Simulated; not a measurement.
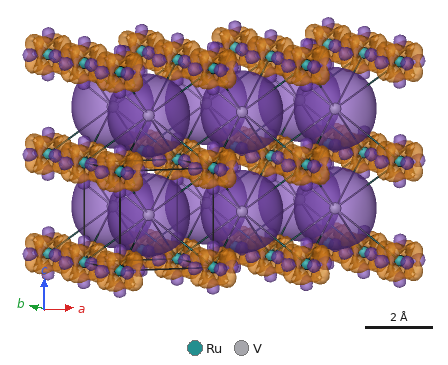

VRu. Isosurfaces of the spin density (up minus down) at +0.008 (orange) and −0.008 e/Å³ (purple), seen at an oblique angle. Sticks mark near contacts.

Space group Pm-3m; computed pressure about −5 GPa in this cell; the program warned that a starting moment wasn't kept; spin-polarised.

These are results of Kohn-Sham DFT of a periodic cell, PBEsol, built-in PAW, not measurements.

The density is the valence pseudo-density of a PAW calculation; it isn't the true density close to the nuclei.

```
Ru V
1.0
     2.99000    0.00000    0.00000
     0.00000    2.99000    0.00000
     0.00000    0.00000    2.99000
Ru V
1 1
Direct
  0.00000 0.00000 0.00000
  0.50000 0.50000 0.50000
```

Where is the spin, and how is it ordered?

Answer. The spin density sits on V: −0.4 μB in one cell of 2 atoms: parallel moments, as they must be, since the calculation's own cell holds one magnetic site. The cell of the calculation (2 atoms) carries 0.4 μB of net spin moment.

The PBEsol single point behind this (2 atoms in its input) took 2.5 s (wall time) on 2 threads of Intel Xeon 6975P-C (Granite Rapids), with a peak memory of 0.4 GiB. The host was shared, and the program was a development build.
